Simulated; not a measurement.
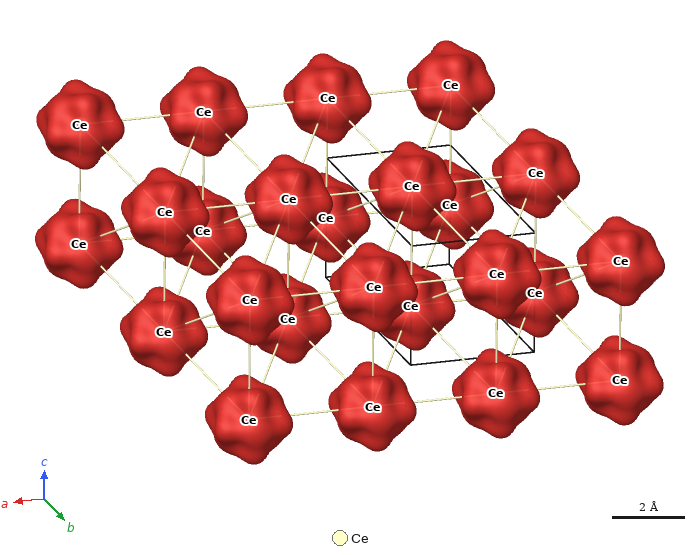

Figure 1: Ce. Isosurface of the spin density (up minus down) at +0.015 e/Å³ (red), seen at an oblique angle. Sticks mark near contacts.

Space group P-1; changed on purpose from its base cell (cell strained at random at fixed volume); computed pressure about −8 GPa in this cell; the SCF solution may not be the lowest one; no Hubbard U on the f states and no spin–orbit coupling; spin-polarised.

Computed with an electronic-structure code, Kohn-Sham DFT of a periodic cell, PBEsol, built-in PAW.

Core electrons are frozen (PAW), and the valence fields are smoothed inside the atomic spheres.

```yaml
crystal:
  lattice:
    - [2.53125, -2.55682, -0.00304]
    - [-2.53908, -0.01088, -2.60645]
    - [2.56842, 2.59400, -0.01847]
  atoms:
    - { symbol: Ce, position: [0.00000, 0.00000, 0.50000] }
```

Which atoms carry the moments, and with what signs?

The largest spin moments sit on Ce: +0.7 μB in one cell of 1 atoms: parallel main moments, as they must be, since the calculation's own cell holds one magnetic site. The cell of the calculation (1 atoms) carries 0.8 μB of net spin moment.

A run of the PBEsol single point behind this took 67 s of wall time on one thread of Intel Xeon at 2.3 GHz, with a peak memory of 0.68 GiB. Launch command: `dft run input.yaml --threads 1 --pin off --max-ram 3584MiB --backend cpu --events-out ev --progress --plain --runs-dir out`. The host was shared, so the time is rough. The program was a development build.
